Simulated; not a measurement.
## Run report: C32O, nudged elastic band (part 1 of 3)

C32O (defect cell, 33 atoms in the cell), computed with DFT PBE+D3(BJ), scalar-relativistic, plane waves, PAW, no spin polarisation.

The structure derives from a Materials Project entry. It belongs to a series of runs on one base structure; here: climbing-image band for the jump of O by 0.86 A.

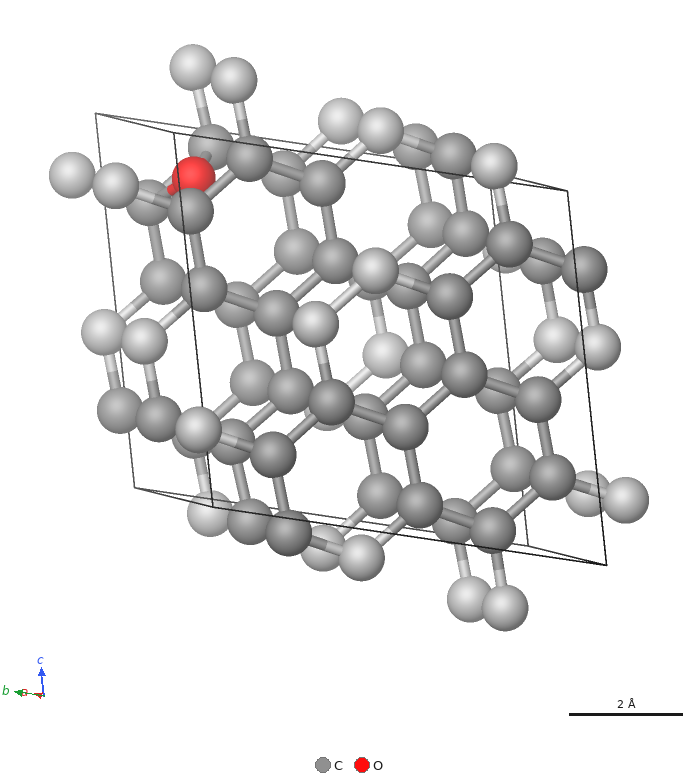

The input geometry (ball-and-stick view of the cell of the calculation, seen at an oblique angle; neighbours outside the cell are drawn fainter). Near neighbours in the crystal (not all of them lie inside the picture): C has 3 C at 1.40 to 1.46 Å; C has 3 C at 1.46 to 1.50 Å and 1 O at 1.46 Å; O has 2 C at 1.46 Å.

The input
```yaml
crystal:
  lattice:
    - [0.0, 0.0, 7.134852261]
    - [1.232369048, 6.4035774147, 3.5674261305]
    - [-6.1618452403, 2.1345258048, 3.5674261305]
  atoms:
    - { symbol: C, position: [-0.0035583121, 0.3328251479, 0.6664540339] }
    - { symbol: C, position: [0.5095935345, 0.3356674817, 0.6673948899] }
    - { symbol: C, position: [0.2371635781, 0.5837100867, 0.917057783] }
    - { symbol: C, position: [0.7632632134, 0.5762276803, 0.9167878312] }
    - { symbol: C, position: [0.8765085738, 0.2064688461, 0.0405030087] }
    - { symbol: C, position: [0.3788588535, 0.2097262093, 0.0409564813] }
    - { symbol: C, position: [0.1206118411, 0.4581863026, 0.291812173] }
    - { symbol: C, position: [0.6370214648, 0.457009807, 0.2929929687] }
    - { symbol: C, position: [0.8795360944, 0.7090420865, 0.5402736617] }
    - { symbol: C, position: [0.3734758483, 0.7094990035, 0.5435280571] }
    - { symbol: C, position: [0.0999044077, 0.9582686658, 0.7917326701] }
    - { symbol: C, position: [0.6100944258, 0.9627035106, 0.7872945977] }
    - { symbol: C, position: [-0.0120669957, 0.8329388118, 0.1662895448] }
    - { symbol: C, position: [0.5062817132, 0.8332123623, 0.1737650433] }
    - { symbol: C, position: [0.2457211242, 0.0835438455, 0.4171767478] }
    - { symbol: C, position: [0.7626590122, 0.0826010835, 0.4143304195] }
    - { symbol: C, position: [0.1206146255, 0.2918036639, 0.458193672] }
    - { symbol: C, position: [0.6370467841, 0.2929853052, 0.4570172338] }
    - { symbol: C, position: [0.3734914262, 0.5435211374, 0.7095050531] }
    - { symbol: C, position: [0.8795210377, 0.5402666965, 0.7090484628] }
    - { symbol: C, position: [0.9879151366, 0.1662855443, 0.8329475577] }
    - { symbol: C, position: [0.5063343402, 0.1737605932, 0.8332203064] }
    - { symbol: C, position: [0.2457270846, 0.417173108, 0.0835532166] }
    - { symbol: C, position: [0.7626211427, 0.4143217241, 0.0826135038] }
    - { symbol: C, position: [-0.0035494554, 0.6664423515, 0.332830256] }
    - { symbol: C, position: [0.5095536605, 0.6673889311, 0.3356757075] }
    - { symbol: C, position: [0.2371472395, 0.9170529464, 0.583712708] }
    - { symbol: C, position: [0.7633165573, 0.9167776641, 0.5762356383] }
    - { symbol: C, position: [0.0999183011, 0.7917313342, 0.9582673299] }
    - { symbol: C, position: [0.6100439008, 0.7872818259, 0.9627131914] }
    - { symbol: C, position: [0.3788428378, 0.0409527925, 0.2097282315] }
    - { symbol: C, position: [0.8765236394, 0.0404915816, 0.2064779674] }
    - { symbol: O, position: [0.435136228, -0.1249738144, -0.1250411084] }
basis:
  ecutwfc: 420
  xc_grid: 2
kpoints:
  mp_grid: { grid: [4, 4, 4], shift: [0.0, 0.0, 0.0] }
hamiltonian:
  xc: pbe
  dispersion: d3bj
scf:
  occupations: { method: gaussian, width: 0.1 }
output:
  forces: true
neb:
  images: 5
  f_tol: 0.05
  max_iterations: 70
  order_check: false
  final_atoms:
    - { symbol: C, position: [-0.0126559061, 0.3356674817, 0.6673948899] }
    - { symbol: C, position: [0.5042791304, 0.3328251479, 0.6664540339] }
    - { symbol: C, position: [0.2437212752, 0.5762276803, 0.9167878312] }
    - { symbol: C, position: [0.7620685522, 0.5837100867, 0.917057783] }
    - { symbol: C, position: [0.870458456, 0.2097262093, 0.0409564813] }
    - { symbol: C, position: [0.3765195714, 0.2064688461, 0.0405030087] }
    - { symbol: C, position: [0.1129757595, 0.457009807, 0.2929929687] }
    - { symbol: C, position: [0.6293896834, 0.4581863026, 0.291812173] }
    - { symbol: C, position: [0.8734970911, 0.7094990035, 0.5435280571] }
    - { symbol: C, position: [0.3711481574, 0.7090420865, 0.5402736617] }
    - { symbol: C, position: [0.1399074659, 0.9627035106, 0.7872945977] }
    - { symbol: C, position: [0.6500942564, 0.9582686658, 0.7917326701] }
    - { symbol: C, position: [-0.0132591187, 0.8332123623, 0.1737650433] }
    - { symbol: C, position: [0.5128386391, 0.8329388118, 0.1662895448] }
    - { symbol: C, position: [0.2404094848, 0.0826010835, 0.4143304195] }
    - { symbol: C, position: [0.7535582826, 0.0835438455, 0.4171767478] }
    - { symbol: C, position: [0.1129506768, 0.2929853052, 0.4570172338] }
    - { symbol: C, position: [0.6293880385, 0.2918036639, 0.458193672] }
    - { symbol: C, position: [0.371163803, 0.5402666965, 0.7090484628] }
    - { symbol: C, position: [0.8734823833, 0.5435211374, 0.7095050531] }
    - { symbol: C, position: [0.9866847602, 0.1737605932, 0.8332203064] }
    - { symbol: C, position: [0.5128517615, 0.1662855443, 0.8329475577] }
    - { symbol: C, position: [0.2404436294, 0.4143217241, 0.0826135038] }
    - { symbol: C, position: [0.7535465909, 0.417173108, 0.0835532166] }
    - { symbol: C, position: [-0.0126182991, 0.6673889311, 0.3356757075] }
    - { symbol: C, position: [0.504276848, 0.6664423515, 0.332830256] }
    - { symbol: C, position: [0.2436701403, 0.9167776641, 0.5762356383] }
    - { symbol: C, position: [0.7620871061, 0.9170529464, 0.583712708] }
    - { symbol: C, position: [0.1399610819, 0.7872818259, 0.9627131914] }
    - { symbol: C, position: [0.6500830348, 0.7917313342, 0.9582673299] }
    - { symbol: C, position: [0.3765068116, 0.0404915816, 0.2064779674] }
    - { symbol: C, position: [0.8704761383, 0.0409527925, 0.2097282315] }
    - { symbol: O, position: [0.3148786948, -0.1249738144, -0.1250411084] }
```

Machine: 4 threads of AMD EPYC (Zen 5), 16 GiB of memory available, shared host.

Command:
```bash
dft run input.yaml --threads 4 --pin off --max-ram 8192MiB --backend cpu --events-out ev --progress --plain --runs-dir out
```

The program's output
```
Warning: neb: disabling space-group detection — the band's intermediate images generally break the endpoint symmetry, so no spatial operation reduces the k-mesh or symmetrises the density, except that a semilocal band can use its path's symmetry ahead of convergence; time reversal is kept, so that k and −k are solved as one point where they differ and the mesh holds both, and exact exchange and, on two spinor components, a DFT+U term hold to it where the run has them: on two components no moment then forms, and a state that bears one, which a typed moment (crystal.atoms[].spin; refused beside efield: under a hybrid functional) reaches, can lie lower, under hf by electronvolts; crystal.symmetry.detect: false (a key that needs symmetry detection or time reversal refuses this as the deck is read) with time_reversal: false beside it drops time reversal too
Engine: dft, x86_64-unknown-linux-gnu
Pseudopotentials: kind: paw
Pseudopotential: C, paw, valence charge 4, recommended cutoff 420 eV (normal), C.paw
Pseudopotential: O, paw, valence charge 6, recommended cutoff 420 eV (normal), O.paw
Functional definition: PBE
  parameter kappa = 0.804
  parameter beta = 0.06672455060314922
  exchange = pbe_x(kappa = kappa, mu = beta*pi^2/3)
  correlation = pbe_c(beta = beta)
parallel-image band execution: 4 concurrent image workers
NEB image 0
Crystal: 33 atoms, lattice volume = 300.294 Å³
Basis set: ecut = 420 eV, 5865 PW (Γ), exchange–correlation on 96×100×100 points (8 copies of the dense FFT grid, shifted against one another)
Bands: 100, of which v1, the nominal top of the filled ones, is band 67 counted from 1 (66 counted from 0)
Symmetry: 1 space group operations
k-points: 36 of 64 (time reversal used)
Non-local potential: C, projectors of the file, l = 0: 2, l = 1: 2, l = 2: 1
Non-local potential: O, projectors of the file, l = 0: 2, l = 1: 2, l = 2: 1
PAW form: soft (Blöchl's): semilocal exchange-correlation on the pseudo side does not see the compensation charge
PAW one-centre angular grid: C, 110 points (default); XC on 64 Gauss nodes
PAW one-centre angular grid: O, 110 points (default); XC on 64 Gauss nodes
Initial density: superposition of atomic densities (neutral atoms: chi_scale 0, normalization atom), corrected by the library's trained network
Initial wavefunctions: pseudopotential atomic-orbital guess
Functional: x = pbe(κ = 0.804, μ = 0.2195149727645171), c = pbe(β = 0.06672455060314922)
SCF iter   1: F=—  HF=-8598.120450 eV  |F-HF|=—  |Δ(HF+E_count)|=         —  Δρ=7.51e-3  dr2=1.99e-1  ethr=1.77e-3  ⟨swp⟩=9.6  Hψ=19628  notcnv=0  defer=563
preconditioner: auto → LDOS  [metal: Δε(μ)=0.071 eV  Ē_g=15.627 eV  σ=0.100 eV  W_gap=0.38  n_scr=70 (ndim 8)  ℏωp=24.8 eV  f_vac=0.053  D(μ)=1.72/eV (n_scr^D=4)  β→1.0]
SCF iter   2: F=—  HF=-8598.094927 eV  |F-HF|=—  |Δ(HF+E_count)|=   2.55e-2  Δρ=4.15e-3  dr2=7.26e-2  ethr=1.49e-4  ⟨swp⟩=2.0  Hψ=6816  notcnv=0  defer=924
SCF iter   3: F=—  HF=-8598.077966 eV  |F-HF|=—  |Δ(HF+E_count)|=   1.70e-2  Δρ=1.15e-3  dr2=8.47e-3  ethr=5.42e-5  ⟨swp⟩=2.0  Hψ=5241  notcnv=0  defer=924
SCF iter   4: F=—  HF=-8598.075917 eV  |F-HF|=—  |Δ(HF+E_count)|=   2.05e-3  Δρ=2.69e-4  dr2=2.56e-4  ethr=6.32e-6  ⟨swp⟩=2.0  Hψ=4666  notcnv=0  defer=898
SCF iter   5: F=—  HF=-8598.075886 eV  |F-HF|=—  |Δ(HF+E_count)|=   3.05e-5  Δρ=6.89e-5  dr2=1.20e-5  ethr=1.91e-7  ⟨swp⟩=2.0  Hψ=4721  notcnv=0  defer=898
SCF iter   6: F=—  HF=-8598.075708 eV  |F-HF|=—  |Δ(HF+E_count)|=   1.78e-4  Δρ=2.09e-5  dr2=9.62e-7  ethr=8.94e-9  ⟨swp⟩=2.0  Hψ=5896  notcnv=0  defer=818
SCF iter   7: F=—  HF=-8598.075709 eV  |F-HF|=—  |Δ(HF+E_count)|=   5.07e-7  Δρ=6.92e-6  dr2=1.16e-7  ethr=7.46e-11  ⟨swp⟩=5.0  Hψ=12355  notcnv=0
SCF iter   8: F=-8598.075709 eV  HF=-8598.075709 eV  |F-HF|=5.55e-9  |Δ(HF+E_count)|=   6.27e-8  Δρ=1.79e-6  dr2=6.41e-9  ethr=7.46e-11  ⟨swp⟩=4.0  Hψ=10361  notcnv=0
SCF 1 converged in 8 iterations: F = -8598.075709 eV  dr2 = 6.41e-9
  greatest PAW one-centre occupation: 0.882 electrons in one spin orbital (limit 2), on the O atom at site 32 (counted from 0), in its partial waves of l = 0
NSCF: frozen V_eff on 36 k-points
NEB image 6
SCF iter   1: F=—  HF=-8598.120412 eV  |F-HF|=—  |Δ(HF+E_count)|=         —  Δρ=7.51e-3  dr2=1.99e-1  ethr=1.77e-3  ⟨swp⟩=9.5  Hψ=19507  notcnv=0  defer=570
preconditioner: auto → LDOS  [metal: Δε(μ)=0.071 eV  Ē_g=15.626 eV  σ=0.100 eV  W_gap=0.38  n_scr=70 (ndim 8)  ℏωp=24.8 eV  f_vac=0.054  D(μ)=1.72/eV (n_scr^D=4)  β→1.0]
SCF iter   2: F=—  HF=-8598.094777 eV  |F-HF|=—  |Δ(HF+E_count)|=   2.56e-2  Δρ=4.13e-3  dr2=7.23e-2  ethr=1.49e-4  ⟨swp⟩=2.0  Hψ=6816  notcnv=0  defer=924
SCF iter   3: F=—  HF=-8598.077991 eV  |F-HF|=—  |Δ(HF+E_count)|=   1.68e-2  Δρ=1.16e-3  dr2=8.57e-3  ethr=5.40e-5  ⟨swp⟩=2.0  Hψ=5250  notcnv=0  defer=924
SCF iter   4: F=—  HF=-8598.075925 eV  |F-HF|=—  |Δ(HF+E_count)|=   2.07e-3  Δρ=2.68e-4  dr2=2.54e-4  ethr=6.40e-6  ⟨swp⟩=2.0  Hψ=4664  notcnv=0  defer=898
SCF iter   5: F=—  HF=-8598.075902 eV  |F-HF|=—  |Δ(HF+E_count)|=   2.26e-5  Δρ=6.96e-5  dr2=1.21e-5  ethr=1.90e-7  ⟨swp⟩=2.0  Hψ=4721  notcnv=0  defer=898
SCF iter   6: F=—  HF=-8598.075708 eV  |F-HF|=—  |Δ(HF+E_count)|=   1.94e-4  Δρ=2.10e-5  dr2=9.63e-7  ethr=9.01e-9  ⟨swp⟩=2.0  Hψ=5895  notcnv=0  defer=814
SCF iter   7: F=—  HF=-8598.075709 eV  |F-HF|=—  |Δ(HF+E_count)|=   5.11e-7  Δρ=6.93e-6  dr2=1.17e-7  ethr=7.46e-11  ⟨swp⟩=5.0  Hψ=12346  notcnv=0
SCF iter   8: F=-8598.075709 eV  HF=-8598.075709 eV  |F-HF|=5.38e-9  |Δ(HF+E_count)|=   6.05e-8  Δρ=1.77e-6  dr2=6.26e-9  ethr=7.46e-11  ⟨swp⟩=4.0  Hψ=10360  notcnv=0
SCF 2 converged in 8 iterations: F = -8598.075709 eV  dr2 = 6.26e-9
[... from here on the iterations of each SCF are left out, up to the last one ...]
NSCF: frozen V_eff on 36 k-points
NEB end point (image 0): max|allowed force component| = 8.798e-3 eV/Å (the criterion of neb.relax_end_points is 1.000e-2)
NEB end point (image 6): max|allowed force component| = 8.797e-3 eV/Å (the criterion of neb.relax_end_points is 1.000e-2)
NEB image 1
preconditioner: auto → Kerker (q_TF=auto, 2.385 Å⁻¹)  [metal: Δε(μ)=0.070 eV  Ē_g=15.493 eV  σ=0.100 eV  W_gap=0.37  n_scr=70 (ndim 8)  ℏωp=24.8 eV  f_vac=0.053  D(μ)=1.15/eV (n_scr^D=0)]
SCF 3 converged in 10 iterations: F = -8597.736281 eV  dr2 = 3.00e-8
NEB image 2
preconditioner: auto → Kerker (q_TF=auto, 2.385 Å⁻¹)  [metal: Δε(μ)=0.097 eV  Ē_g=15.402 eV  σ=0.100 eV  W_gap=0.43  n_scr=70 (ndim 8)  ℏωp=24.8 eV  f_vac=0.053  D(μ)=1.14/eV (n_scr^D=0)]
SCF 4 converged in 10 iterations: F = -8597.189420 eV  dr2 = 2.76e-8
NEB image 3
preconditioner: auto → Kerker (q_TF=auto, 2.385 Å⁻¹)  [metal: Δε(μ)=0.040 eV  Ē_g=15.372 eV  σ=0.100 eV  W_gap=0.22  n_scr=70 (ndim 8)  ℏωp=24.8 eV  f_vac=0.053  D(μ)=1.31/eV (n_scr^D=0)]
SCF 5 converged in 9 iterations: F = -8596.941388 eV  dr2 = 7.44e-8
NEB image 4
SCF 6 converged in 10 iterations: F = -8597.189420 eV  dr2 = 2.21e-8
NEB image 5
preconditioner: auto → Kerker (q_TF=auto, 2.385 Å⁻¹)  [metal: Δε(μ)=0.070 eV  Ē_g=15.494 eV  σ=0.100 eV  W_gap=0.37  n_scr=70 (ndim 8)  ℏωp=24.8 eV  f_vac=0.053  D(μ)=1.15/eV (n_scr^D=0)]
SCF 7 converged in 10 iterations: F = -8597.736281 eV  dr2 = 2.97e-8
NEB iter   1: max|band force component| = 8.103e-1 eV/Å  barrier→ = 1.1343 eV  barrier← = 1.1343 eV  Δτ_max = 0.0352 Å  (65 SCF iters)
NEB image 1
Initial density: handed on by an earlier stage of this run
Initial wavefunctions: those handed on with the density
preconditioner: auto → Resta (q_TF=auto, 2.385 Å⁻¹)  ε∞=3.6  [insulator: Δε(μ)=0.110 eV  Ē_g=15.482 eV  σ=0.100 eV  W_gap=0.55  n_scr=70 (ndim 8)  ℏωp=24.8 eV  f_vac=0.057  D(μ)=1.09/eV (n_scr^D=0)  ε∞_Penn≈3.6]
SCF 8 converged in 8 iterations: F = -8597.833583 eV  dr2 = 1.04e-8
NEB image 2
preconditioner: auto → Kerker (q_TF=auto, 2.385 Å⁻¹)  [metal: Δε(μ)=0.067 eV  Ē_g=15.384 eV  σ=0.100 eV  W_gap=0.35  n_scr=70 (ndim 8)  ℏωp=24.8 eV  f_vac=0.056  D(μ)=1.20/eV (n_scr^D=0)]
SCF 9 converged in 10 iterations: F = -8597.263465 eV  dr2 = 9.69e-9
NEB image 3
preconditioner: auto → Kerker (q_TF=auto, 2.385 Å⁻¹)  [metal: Δε(μ)=0.060 eV  Ē_g=15.343 eV  σ=0.100 eV  W_gap=0.33  n_scr=70 (ndim 8)  ℏωp=24.8 eV  f_vac=0.056  D(μ)=1.13/eV (n_scr^D=0)]
SCF 10 converged in 9 iterations: F = -8596.972603 eV  dr2 = 3.85e-8
NEB image 4
SCF 11 converged in 10 iterations: F = -8597.263465 eV  dr2 = 8.45e-9
NEB image 5
SCF 12 converged in 8 iterations: F = -8597.833583 eV  dr2 = 1.04e-8
NEB iter   2: max|band force component| = 5.427e-1 eV/Å  barrier→ = 1.1031 eV  barrier← = 1.1031 eV  Δτ_max = 0.0347 Å  (45 SCF iters)
NEB image 1
preconditioner: auto → Resta (q_TF=auto, 2.385 Å⁻¹)  ε∞=3.5  [insulator: Δε(μ)=0.127 eV  Ē_g=15.535 eV  σ=0.100 eV  W_gap=0.59  n_scr=70 (ndim 8)  ℏωp=24.8 eV  f_vac=0.057  D(μ)=1.13/eV (n_scr^D=0)  ε∞_Penn≈3.5]
SCF 13 converged in 8 iterations: F = -8597.939600 eV  dr2 = 9.19e-9
NEB image 2
preconditioner: auto → Kerker (q_TF=auto, 2.385 Å⁻¹)  [metal: Δε(μ)=0.082 eV  Ē_g=15.397 eV  σ=0.100 eV  W_gap=0.41  n_scr=70 (ndim 8)  ℏωp=24.8 eV  f_vac=0.057  D(μ)=1.18/eV (n_scr^D=0)]
SCF 14 converged in 8 iterations: F = -8597.320965 eV  dr2 = 5.61e-8
NEB image 3
preconditioner: auto → Kerker (q_TF=auto, 2.385 Å⁻¹)  [metal: Δε(μ)=0.059 eV  Ē_g=15.344 eV  σ=0.100 eV  W_gap=0.32  n_scr=70 (ndim 8)  ℏωp=24.8 eV  f_vac=0.056  D(μ)=1.13/eV (n_scr^D=0)]
SCF 15 converged in 7 iterations: F = -8596.975856 eV  dr2 = 4.07e-8
NEB image 4
preconditioner: auto → Kerker (q_TF=auto, 2.385 Å⁻¹)  [metal: Δε(μ)=0.082 eV  Ē_g=15.397 eV  σ=0.100 eV  W_gap=0.41  n_scr=70 (ndim 8)  ℏωp=24.8 eV  f_vac=0.056  D(μ)=1.18/eV (n_scr^D=0)]
SCF 16 converged in 8 iterations: F = -8597.320965 eV  dr2 = 5.61e-8
NEB image 5
SCF 17 converged in 8 iterations: F = -8597.939600 eV  dr2 = 9.14e-9
NEB iter   3: max|band force component| = 9.034e-2 eV/Å  barrier→ = 1.0999 eV  barrier← = 1.0999 eV  CI = image 3  Δτ_max = 0.0088 Å  (39 SCF iters)
```
